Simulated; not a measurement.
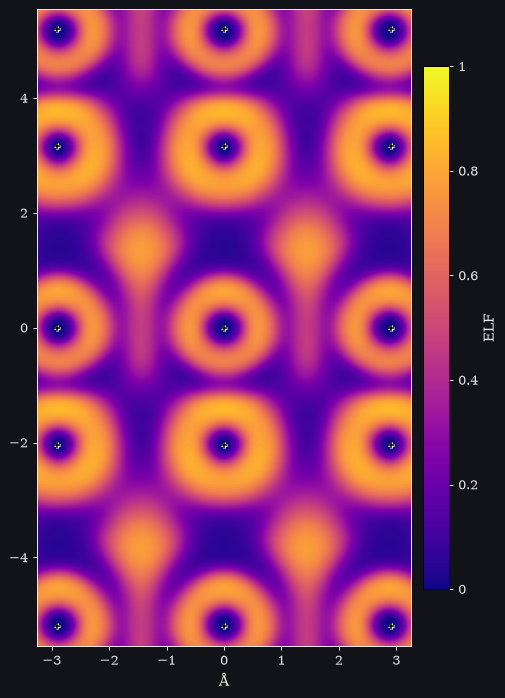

The ELF on a plane through atoms (crosses mark nuclei in the plane).

Level of theory: DFT r2SCAN, scalar-relativistic, plane waves, PAW.

Candidates:
A. Al$_{2}$Cu, a = 5.70 Å, b = 8.18 Å, c = 4.09 Å, α = 90.00°, β = 90.00°, γ = 90.00°. Space group Cmmm; a cell that goes back to a database of computed crystals (as listed there, or changed since), not necessarily the ambient phase; computed without spin polarisation.
B. TaN, a = 5.20 Å, b = 5.20 Å, c = 2.91 Å, α = 90.00°, β = 90.00°, γ = 120.00°. Space group P-62m.

**Which candidate gave the map?**

Candidate B: TaN on the (11̄0) plane of the conventional cell, which holds Ta and N. Ta–N (2.04 Å): the ELF peaks at about 0.85 in the valence shell of N, 0.6 Å from its nucleus, and is about 0.30 at the midpoint. Ta–Ta (2.91 Å): the ELF is about 0.45 at the midpoint.

Wall times with 6 atoms in the input: r2SCAN single point, 15 s on 2 threads of AMD EPYC 9R45 (Zen 5); r2SCAN cell relaxation, 2.3 min on one thread of Intel Xeon 6975P-C (Granite Rapids). This isn't a like-for-like benchmark. The hosts were shared with other jobs. The program was a development build.
